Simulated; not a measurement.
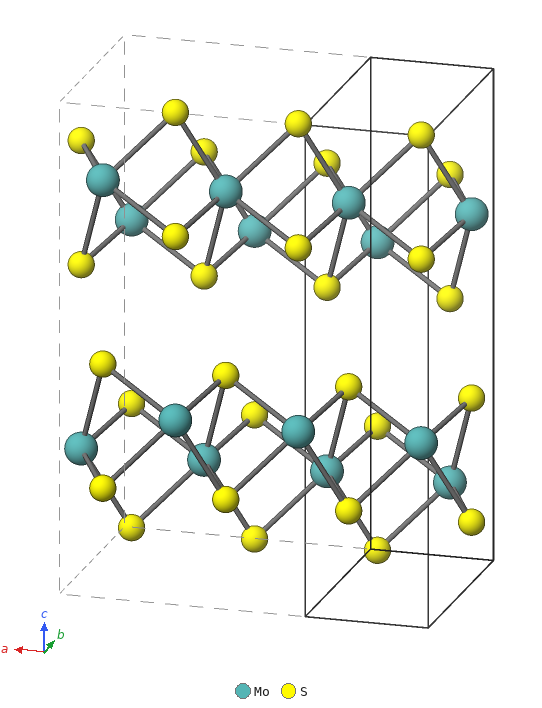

We look at a ball-and-stick model of the crystal from a general direction. The solid frame is a single conventional unit cell within a 3×1×1 block.

What structure is drawn here?

Formula: MoS₂. Space group Cmcm (No. 63), lattice base-centred orthorhombic. One cell contains 4 Mo, 8 S, 12 atoms in all. Mo is coordinated by six S in a trigonal prismatic arrangement. The S atoms are each bonded to three Mo in a trigonal pyramidal arrangement. Some metal-metal contacts may not be counted. The contacts within bonding distance build MoS2 layers parallel to (001).

The cell started as a structure based on an entry of the Crystallography Open Database. The cell was then strained or its atoms displaced on purpose. An electronic-structure calculation with the program was run on it.

At this level of theory the cell isn't at rest (compressed, at 5 GPa), so its distances can differ from those at equilibrium, the more so the softer the solid.

Cost: the PBE single point behind this (6 atoms in its input) took 5.5 s (wall time) on 4 threads of Arm Neoverse V1, with a peak memory of 0.54 GiB. The host was shared with other jobs. The program was a development build.
